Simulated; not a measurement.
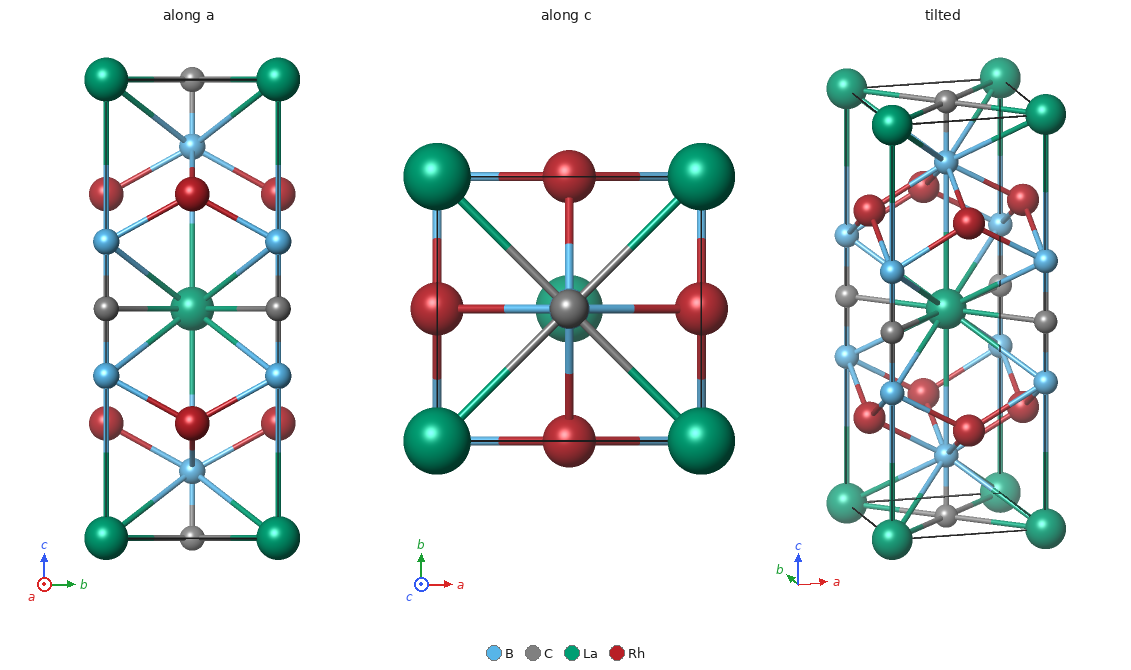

View along the a axis, along the c axis and slightly off an axis, drawn as a ball-and-stick model. The conventional unit cell is outlined; an atom on or near a face, edge or corner is repeated at each equivalent position.

Edges and angles: a = 3.851 Å, b = 3.851 Å, c = 10.266 Å, α = 90.00°, β = 90.00°, γ = 90.00°.

Connected in the drawing: B–C up to 1.86 Å, B–La up to 3.78 Å, B–Rh up to 2.77 Å, C–La up to 3.43 Å (cut-off distances).

Q: What ratio of elements does the structure have?

A: LaB₂Rh₂C. The cell holds 2 La, 4 B, 4 Rh, 2 C, counting shared atoms by their share.

Q: Lattice type?

A: Body-centred tetragonal.

Q: Determine the space group.

A: I4/mmm (No. 139), with B on 4e, C on 2b, La on 2a and Rh on 4d.

Q: Is the bonded network molecular, chain-like, layered or three-dimensional?

A: The bonds build a three-dimensional framework.

The structure comes from a structure listed in the Materials Project. Earlier steps of the study, as a rule a relaxation of our own, may have changed the cell and positions, so they can lie some per cent off the listed ones. It went into a calculation with the program.

Cost: the PBEsol single point behind this (30 atoms in its input) took 11 s of wall time on 8 threads of Arm Neoverse V2, with a peak memory of 2.9 GiB. The command was `dft run input.yaml --threads 8 --pin off --max-ram 14336MiB --backend cpu --events-out ev --progress --plain --runs-dir out`. The host was shared with other jobs. The program was a development build.
